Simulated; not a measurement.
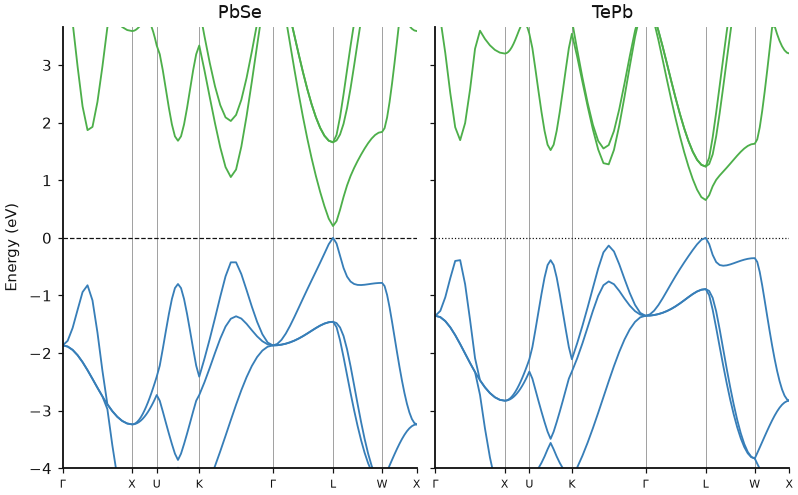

Band structures of two compounds with space group Fm-3m and 2 atoms in the cell that differ in one element, each in its own cell. Zero is the valence-band top, or the Fermi level for a metal. Computed with an electronic-structure code: DFT, PBEsol, PAW with the program's default frozen-core files, scalar-relativistic, no spin polarisation.

Question: What does putting Te in place of Se do to the gap?

Answer: Gaps along the path: PbSe 0.21 eV (direct), at 28.7 Å³ per atom; TePb 0.66 eV (direct), at 33.6 Å³ per atom. Going from Se to the heavier Te widens the gap by 0.45 eV.

Spin-orbit coupling is left out, which matters for Pb and Te.

Time and hardware: of two timed runs behind this, the shorter needed 11 s of wall time and the longer 22 s, on one thread of Arm Neoverse V2 or Intel Xeon Platinum 8375C (Ice Lake). Shared hosts; development build.
